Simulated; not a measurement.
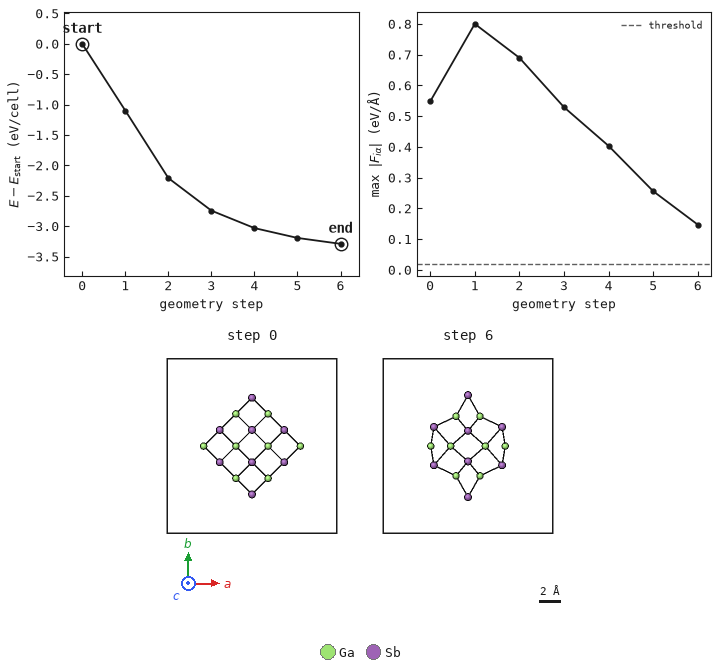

First and last geometry of a relaxation of a wire of composition GaSb, with the history of the run. Style: ball-and-stick. Shown: the cell of the calculation, with the vacuum cut short, along the c axis.

Case: wire along [0 0 1], 16 atoms a period.

Method: DFT PBE, scalar-relativistic, plane waves, PAW.

Input
```yaml
crystal:
  lattice:
    - [18.3, 0.0, 0.0]
    - [0.0, 18.6, 0.0]
    - [0.0, 0.0, 6.2138412681]
  atoms:
    - { symbol: Ga, position: [0.2453343743, 0.5, 0.0], spin: 0.3 }
    - { symbol: Ga, position: [0.5848885419, 0.5, 0.0], spin: 0.3 }
    - { symbol: Sb, position: [0.3302229162, 0.5835193719, 0.75], spin: 0.3 }
    - { symbol: Sb, position: [0.6697770838, 0.5835193719, 0.75], spin: 0.3 }
    - { symbol: Ga, position: [0.5848885419, 0.3329612562, 0.5], spin: 0.3 }
    - { symbol: Ga, position: [0.5848885419, 0.6670387438, 0.5], spin: 0.3 }
    - { symbol: Sb, position: [0.3302229162, 0.4164806281, 0.25], spin: 0.3 }
    - { symbol: Sb, position: [0.6697770838, 0.4164806281, 0.25], spin: 0.3 }
    - { symbol: Ga, position: [0.4151114581, 0.5, 0.5], spin: 0.3 }
    - { symbol: Ga, position: [0.7546656257, 0.5, 0.5], spin: 0.3 }
    - { symbol: Sb, position: [0.5, 0.2494418844, 0.25], spin: 0.3 }
    - { symbol: Sb, position: [0.5, 0.5835193719, 0.25], spin: 0.3 }
    - { symbol: Ga, position: [0.4151114581, 0.3329612562, 0.0], spin: 0.3 }
    - { symbol: Ga, position: [0.4151114581, 0.6670387438, 0.0], spin: 0.3 }
    - { symbol: Sb, position: [0.5, 0.4164806281, 0.75], spin: 0.3 }
    - { symbol: Sb, position: [0.5, 0.7505581156, 0.75], spin: 0.3 }
basis:
  ecutwfc: 420
kpoints:
  mp_grid: { grid: [1, 1, 9] }
hamiltonian:
  xc: pbe
scf:
  occupations: { method: gaussian, width: 0.05 }
  lower_state_search: "off"
output:
  forces: true
  stress: true
  eigenvalues: true
  populations: true
  write_density: true
  write_potential: true
  elf: true
  volumetric_format: npy
magnetization:
  spin_polarized: true
relax:
  adjacent_minimum: "off"
  f_tol: 0.02
  max_steps: 45
  cell: { fix: [a, b, alpha, beta, gamma], stress_tol: 0.03 }
```

Command:
```bash
dft run input.yaml --threads 4 --pin off --max-ram 11264MiB --backend cpu --events-out ev --progress --plain --runs-dir out
```

**What do the curves and the structures tell?**

The run was cut off at its time limit before it had confirmed the relaxation, so the last structure need not be the relaxed one. The largest moves relative to the centre of the atoms, 1.07 Å, are those of Ga1 and Ga10. By element the largest moves are Ga 1.07 Å, Sb 0.44 Å. Along the periodic axis the drawn cell goes c 6.214 → 6.078 Å (−2.2 %). Among the contacts that change: Ga14–Sb16 2.691 → 2.575 Å, Ga1–Sb3 2.691 → 2.588 Å, Ga2–Sb4 2.691 → 2.754 Å, Ga5–Sb8 2.691 → 2.707 Å. Among the angles between lasting bonds that change: Sb4–Ga10–Sb8 109.5° → 166.6°, Ga5–Sb11–Ga13 109.5° → 74.4°, Ga2–Sb8–Ga10 109.5° → 84.5°. The energy falls by 3.288 eV per cell of the calculation in 6 geometry steps. Largest force component: 0.55 eV/Å at the start, 0.15 eV/Å at the end. The program noted that the starting moments weren't kept. The run took 52 min on 4 threads of Arm Neoverse V1, on a shared host, peak memory 6.3 GiB.
